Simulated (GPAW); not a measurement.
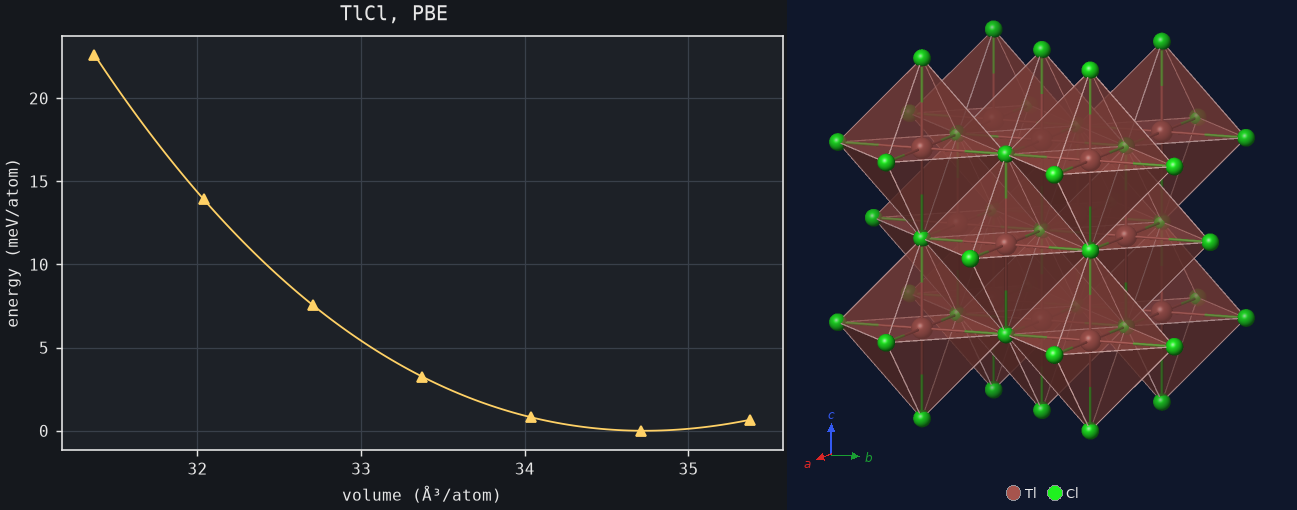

The picture above shows the energy against volume for TlCl, space group Fm-3m (No. 225). The conventional cell is drawn beside the plot.

Structure:
```xyz
2
Lattice="0.0000 3.2196 3.2196 3.2196 0.0000 3.2196 3.2196 3.2196 0.0000" Properties=species:S:1:pos:R:3 pbc="T T T"
Tl    0.0000    0.0000    0.0000
Cl    3.2196    3.2196    3.2196
```

Method: PAW DFT in plane waves, on a grid or in atomic orbitals, no spin polarisation; energies at scaled volumes of the given cell, shape and fractions fixed, counted from the fit's minimum, third-order Birch-Murnaghan fit (GPAW 26.7.0). Level: PBE.

k mesh 7×7×7; occupations Fermi–Dirac; smearing width 0.05 eV; potentials GPAW PAW data sets (gpaw data 1.2.1); wave cutoff 600 eV; program settings basis pw.

This calculation gives: equilibrium volume 34.73 Å³/atom and bulk modulus 18.2 GPa.

Now Tl is replaced by Li on all its sites, which gives LiCl in the same structure. The second calculation uses wave cutoff 800 eV and k mesh 9×9×9. How do these quantities change?

The equilibrium volume falls from 34.73 to 17.14 Å³/atom (−51 %) and the bulk modulus rises from 18.2 to 32.8 GPa (+80 %).

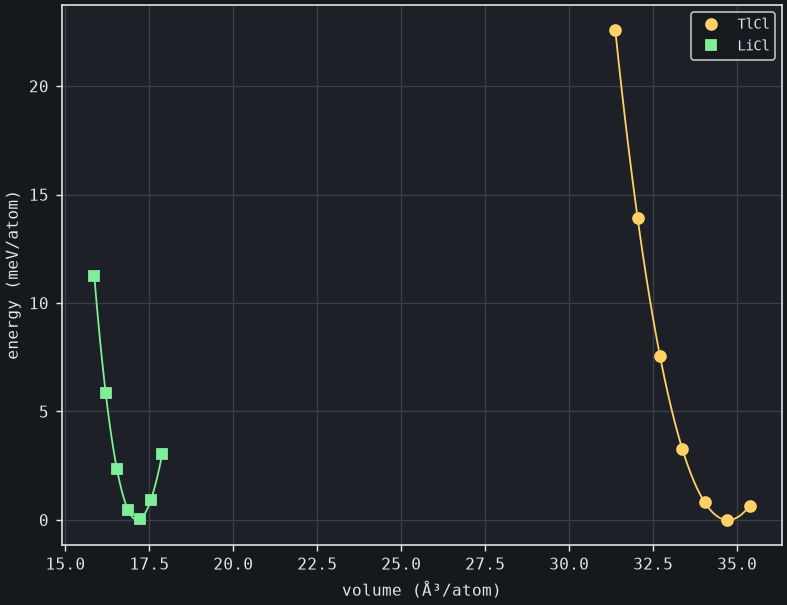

The two results together.

For TlCl, limits of the calculation: spin-orbit coupling left out, heavy elements.

V0 and the bulk modulus come from third-order Birch–Murnaghan fits.

Run times: of two timed runs behind this (PBE equation of state; inputs of 2 atoms), the shorter took 77 s of wall time and the longer 1.7 min, on one thread of Arm Neoverse V1 or Arm Neoverse V2. The hosts were shared with other jobs.
